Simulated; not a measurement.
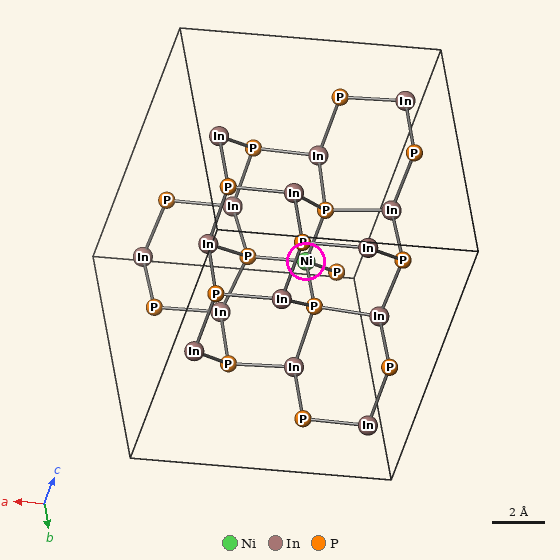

An orthographic ball-and-stick view of the structure, from a general direction. Thin lines show the supercell, with boundary atoms drawn in all their periodic places. The host is InP, in a cell of 32 sites, and the cell is neutral. A ring marks the defect's site.

> What imperfection does the supercell contain?

Nickel on an indium site (a substitutional impurity). It is bonded to four P in a tetrahedral arrangement at about 2.3 Å.

Computational set-up: unnamed code, DFT PBE, scalar-relativistic, plane waves, PAW, plane waves up to 420 eV, a 2×2×2 k-point grid, Gaussian smearing of 0.02 eV, collinear spins.

> Is a magnetic moment found?

Yes, a net moment of 3.0 μB per cell in this solution.

The atoms were relaxed in the host's cell with DFT PBE, scalar-relativistic, plane waves, PAW.

Time and hardware: the PBE relaxation behind this (32 atoms in its input) took 56 s (wall time) on 4 threads (processor not recorded). The program was a development build.
